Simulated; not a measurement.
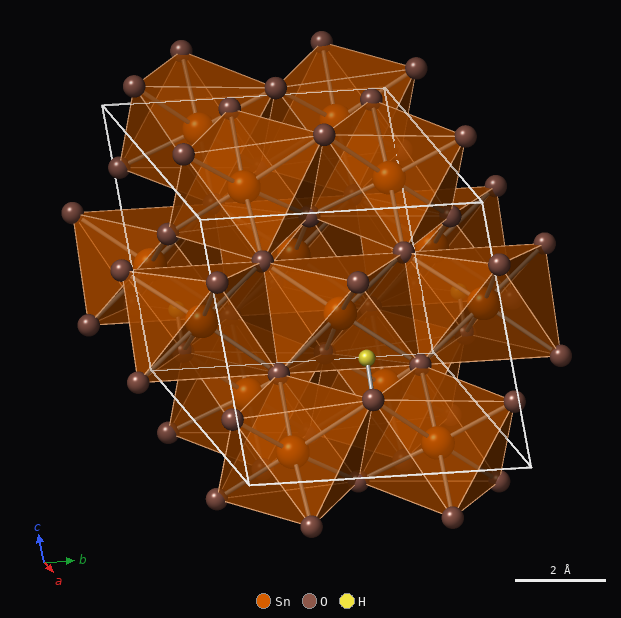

The image is a polyhedral drawing of a crystal, viewed slightly off an axis. Atoms at the boundary of the conventional unit cell (the box) are drawn once for each face, edge or corner they touch. Some atoms of the next cells are drawn as well. Cell: a = 9.653 Å, b = 6.476 Å, c = 6.827 Å, α = 90.00°, β = 134.99°, γ = 90.00°.

The compound is Sn4HO8. Space group: Cm (No. 8). Lattice: base-centred monoclinic. The cell comprises 2 formula units: 8 Sn, 2 H, 16 O. The polyhedra are SnO6 octahedra; they share corners and edges. The neighbours of Sn are six O in a distorted octahedral arrangement at about 2.0 to 2.3 Å. The neighbours of H is one O at about 1.0 Å. Within bonding distance, the neighbour counts come to O 3 to 4 (mean 3.1). The bonds build a three-dimensional framework.

The structure comes from a structure listed in the Materials Project, repeated into a supercell with a point defect put in. Later steps of the study changed the cell or its atoms. It was the input of a calculation with the program.

Run time: the PBE path search behind this (13 atoms in its input) took 2.9 min on 4 threads of Arm Neoverse V1, with a peak memory of 1.1 GiB. Command: `dft run input.yaml --threads 4 --pin off --max-ram 10240MiB --backend cpu --events-out ev --progress --plain --runs-dir out`. The host was shared, so the time is rough. The program was a development build.
